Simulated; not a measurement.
The coordinates of a crystal:

```
CELL_PARAMETERS angstrom
4.00791 0.00000 0.00000
0.00000 4.00791 0.00000
0.00000 0.00000 4.00791
ATOMIC_POSITIONS crystal
Ba 0.50000 0.50000 0.50000
Ti 0.00000 0.00000 0.00000
O 0.50000 0.00000 0.00000
O 0.00000 0.50000 0.00000
O 0.00000 0.00000 0.50000
```

Q: Characterise the structure given above.

A: The formula is BaTiO3. Space group: Pm-3m (No. 221). Lattice: primitive cubic. Among the common structure types it is cubic perovskite. The cell has 5 atoms, namely 1 Ba, 1 Ti, 3 O. The Ba atoms are each bonded to twelve O in a cuboctahedral arrangement at 2.83 Å. Each Ti atom is coordinated by six O in an octahedral arrangement at 2.00 Å. The neighbours of O are four Ba and two Ti in a distorted octahedral arrangement (2.83 Å to Ba, 2.00 Å to Ti). The bonds build a three-dimensional framework.

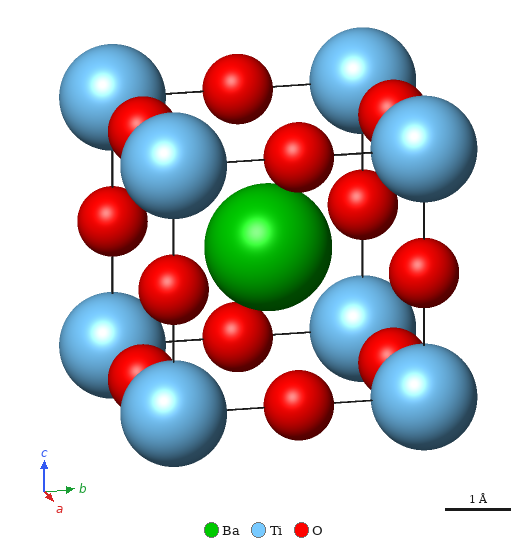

Crystal structure, spheres-only style, seen slightly off an axis. The wireframe shows the conventional unit cell.

Where the cell comes from: a structure as deposited in the Crystallography Open Database, scaled to 100.1 % of the listed volume. No relaxation was applied. The program was used for an electronic-structure calculation on it.

Time and hardware: the run behind this (10 atoms in its input) took 77 s of wall time on one thread (processor not recorded). The program was a development build.
